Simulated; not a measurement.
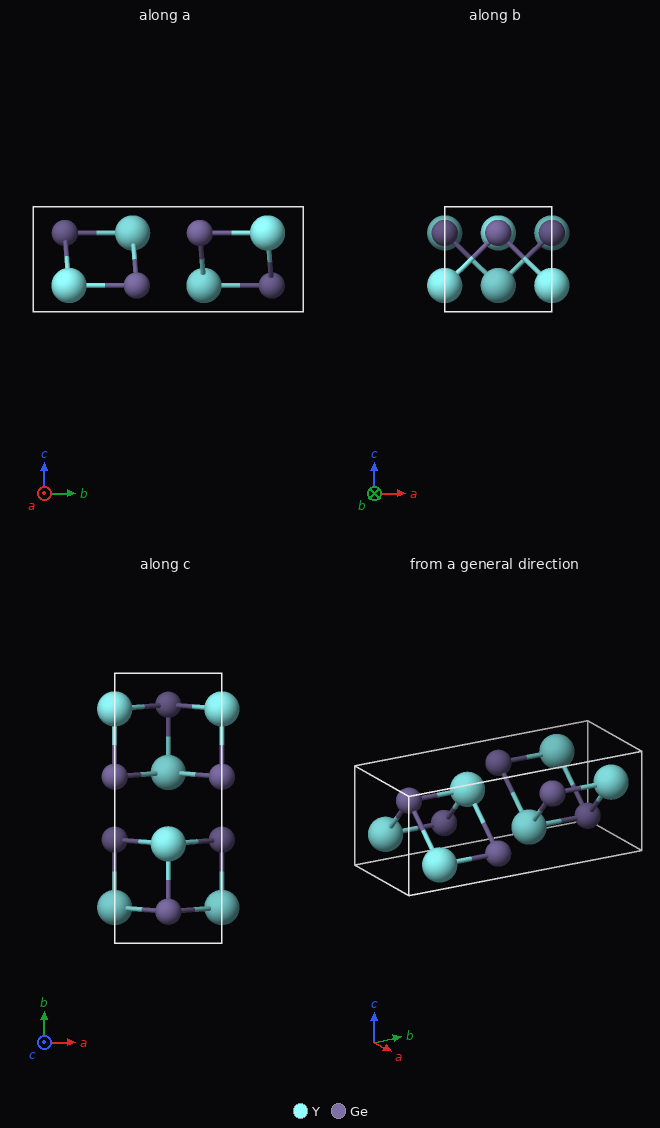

The figure gives a ball-and-stick picture of the atoms, viewed along the a axis, along the b axis, along the c axis and from a general direction. Atoms at the boundary of the conventional unit cell (the box) are drawn once for each face, edge or corner they touch.

The cell is given by a = 4.332 Å, b = 10.910 Å, c = 4.249 Å, α = 90.00°, β = 90.00°, γ = 90.00°.

A stick is drawn for Ge–Y up to 3.45 Å (cut-off distances).

Question: Count the atoms and give the formula.

Answer: YGe. The cell holds 4 Y, 4 Ge, counting shared atoms by their share.

Question: To which lattice type does it belong?

Answer: Base-centred orthorhombic.

Question: Identify the space group.

Answer: Cmcm (No. 63), with Y on 4c and Ge on 4c.

Starting structure: a structure listed in the Materials Project. The cell was then strained or its atoms displaced on purpose. It went into a calculation with the program.

At this level of theory the cell isn't at rest (force components up to 1.8 eV/Å), so its distances can differ from those at equilibrium, the more so the softer the solid.

The PBE single point behind this (4 atoms in its input) took 50 s on one thread (processor not recorded). Launch command: `dft run input.yaml --threads 1 --pin off --max-ram 1331MiB --backend cpu --events-out ev --progress --plain --runs-dir out`. The program was a development build.
